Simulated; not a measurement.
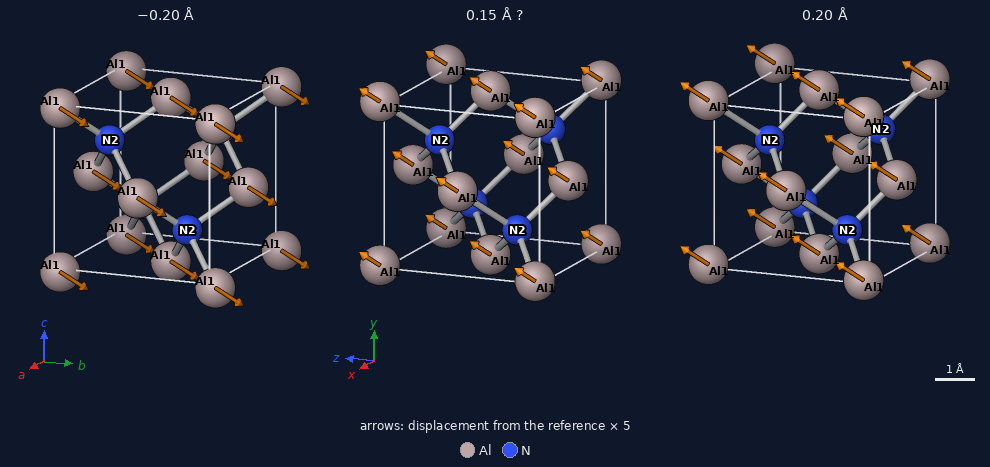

Energy scan for solid AlN (F-43m), in which the whole Al sublattice is shifted rigidly, along Cartesian [1 1 1], all else fixed. Style: ball-and-stick. Shown: the conventional cell (4 times the calculation's cell), slightly off an axis. Orange arrows: displacements from the reference. Lengths and directions refer to the drawn axes.

Computed with DFT PBE, scalar-relativistic, plane waves, PAW. Set-up: plane-wave cutoff 420 eV; k-point mesh 10 × 10 × 10; occupations gaussian; smearing width 0.05 eV; no spin polarisation. Energies (free energies at the smearing named) are counted from the cell as listed in its source, which wasn't relaxed.

```json
{"displacement (Å)": "−0.200", "energy change (meV/cell)": "406"}
{"displacement (Å)": "−0.150", "energy change (meV/cell)": "210"}
{"displacement (Å)": "−0.100", "energy change (meV/cell)": "86"}
{"displacement (Å)": "−0.050", "energy change (meV/cell)": "20"}
{"displacement (Å)": "0.000", "energy change (meV/cell)": "0"}
{"displacement (Å)": "0.050", "energy change (meV/cell)": "17"}
{"displacement (Å)": "0.100", "energy change (meV/cell)": "62"}
{"displacement (Å)": "0.150", "energy change (meV/cell)": "?"}
{"displacement (Å)": "0.175", "energy change (meV/cell)": "169"}
{"displacement (Å)": "0.200", "energy change (meV/cell)": "212"}
```

### One row is withheld. What is its energy?

A straight line between the two neighbours gives 133 meV/cell. A cubic through the four nearest rows (0.050, 0.100, 0.175, 0.200) gives, with Lagrange weights, (−0.0667)(17) + (0.3333)(62) + (1.0667)(169) + (−0.3333)(212) = 129 meV/cell. The calculation gives 129 meV/cell, so the cubic is right to the digits shown and the straight line 4 meV/cell too high, as the curve bends upwards here.

The whole profile:

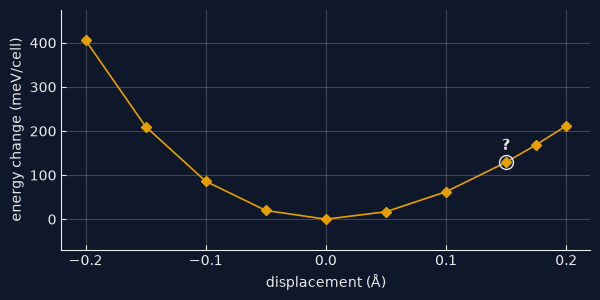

Run times: 10 of the runs behind this (PBE single point; inputs of 2 atoms) took 0.73 to 1.8 s of wall time each (median 1.7 s), on one thread of Intel Xeon 6975P-C (Granite Rapids), where recorded. Some hosts were shared, and the program was a development build.
